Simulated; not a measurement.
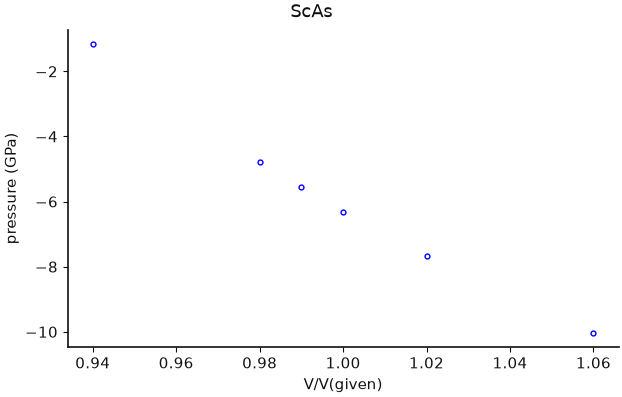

The figure shows the pressure against V/V(given) for ScAs, space group Fm-3m (No. 225).

Structure:
```xyz
2
Lattice="0.0000 2.7435 2.7435 2.7435 0.0000 2.7435 2.7435 2.7435 0.0000" Properties=species:S:1:pos:R:3 pbc="T T T"
Sc    0.0000    0.0000    0.0000
As    2.7435    2.7435    2.7435
```

Method: periodic Kohn-Sham DFT of a crystal at fixed atoms, scaled to the stated factor times the given cell; pressure positive in compression. Level: LDA.

```
       setting             value
        method  all-electron PAW
    relativity            scalar
        k mesh          10×10×10
   occupations       Fermi–Dirac
smearing width           0.03 eV
       nucleus          Gaussian
```

V(given) is 20.65 Å³/atom.

The points at V/V(given) 0.96, 1.01 and 1.04 are left out of the plot. What values does the calculation give there?

```tsv
V/V(given)	pressure (GPa)
0.96	-3.071
1.01	-7.012
1.04	-8.916
```

Keep in mind: the volumes run don't bracket the minimum of the energy, so any equilibrium value is extrapolated.

Run times: 9 timed runs behind this (inputs of 2 atoms) took 7 to 14 s of wall time each (median 7.6 s), on one thread of Arm Neoverse V2. Launch command: `dft run input.yaml --threads 1 --pin off --max-ram 3072MiB --backend cpu --events-out ev --progress --plain --runs-dir out`. The hosts were shared, and the program was a development build.
